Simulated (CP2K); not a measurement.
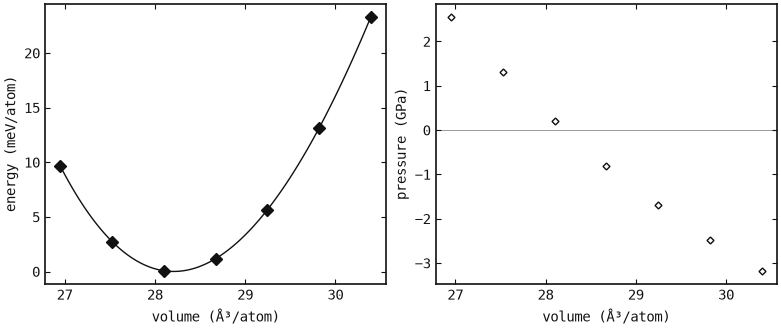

The figure shows the energy and pressure against volume for Sn, space group Immm (No. 71).

Cell as given: a = 3.406 Å, b = 3.406 Å, c = 3.406 Å, α = 119.08°, β = 117.16°, γ = 93.29°; 1 atom.

How it was computed, with CP2K 2026.2: DFT in Gaussian orbitals with a plane-wave density, no spin polarisation; energies at scaled volumes of the given cell, shape and fractions fixed, counted from the fit's minimum, third-order Birch-Murnaghan fit. Level: PBEsol.

```
         setting                                                                                  value
          k mesh                                                                               11×11×11
     occupations                                                                            Fermi–Dirac
  smearing width                                                                                0.05 eV
      potentials                                                            GTH PBE with UZH TZVP basis
  density cutoff                                                                                6123 eV
program settings  ngrids 4, basis sets Sn TZVP-MOLOPT-PBE-GTH-q4, cutoff ry 450 Ry, rel cutoff ry 60 Ry
```

Tabulate the plotted points.

| volume (Å³/atom) | energy (meV/atom) | pressure (GPa) |
| --- | --- | --- |
| 26.95 | 9.63 | 2.56 |
| 27.53 | 2.74 | 1.32 |
| 28.10 | 0.07 | 0.20 |
| 28.67 | 1.17 | −0.80 |
| 29.25 | 5.66 | −1.69 |
| 29.82 | 13.16 | −2.48 |
| 30.39 | 23.33 | −3.19 |

Caveats: the atomic fractions, and in a volume scan the shape, are frozen while scaling, which makes layered, chain and framework solids too stiff.

Timing: the PBEsol equation of state behind this took 1.7 min of wall time on one thread of Arm Neoverse V2. The host was shared, so the time is rough.
